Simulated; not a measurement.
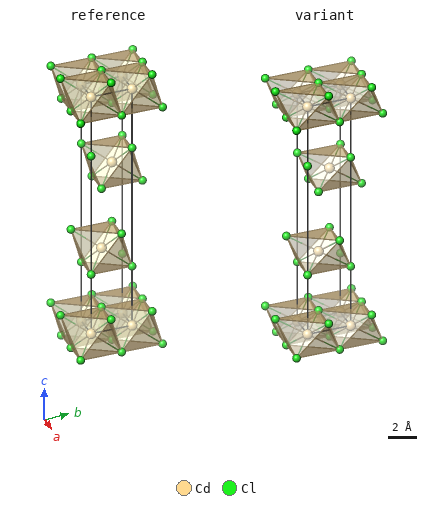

Left: a symmetric starting cell of CdCl2. Right: the same structure after one change, at the same scale. The picture is a polyhedral view of the conventional cell (3 times the calculation's cell), seen slightly off an axis. Lengths and directions refer to the drawn axes.

Method: DFT PBE, scalar-relativistic, plane waves, PAW. (plane-wave cutoff 420 eV; k-point mesh 9 × 9 × 9; occupations gaussian; smearing width 0.02 eV; no spin polarisation)

### What was changed?

The cell is strained by −3.9 % along c and +5.1 % across it (volume +6.3 %) and the Cl atoms are displaced by 0.18 Å relative to the cell. No relaxation follows. The starting cell wasn't computed here and needn't be at equilibrium, so the pressure needn't be due to the change alone.

### What does the change do?

Near-neighbour distances before and after: Cd–Cl 2.658 → 2.639 Å. The space group stays R-3m (No. 166). The pressure is 2.3 GPa (not all of it need come from the change, since the unchanged cell can be under pressure at this level too). The principal stresses (compression positive) are 4.0 GPa along c and 1.4 GPa across it. The largest forces, 0.68 eV/Å, act on 2 Cl atoms of the calculation's cell. The forces point straight back along the displacements (cosine −1.00).

Cost: the PBE single point behind this (3 atoms in its input) took 3.3 s on one thread (processor not recorded). Command: `dft run input.yaml --threads 1 --pin off --max-ram 1331MiB --backend cpu --events-out ev --progress --plain --runs-dir out`. The program was a development build.
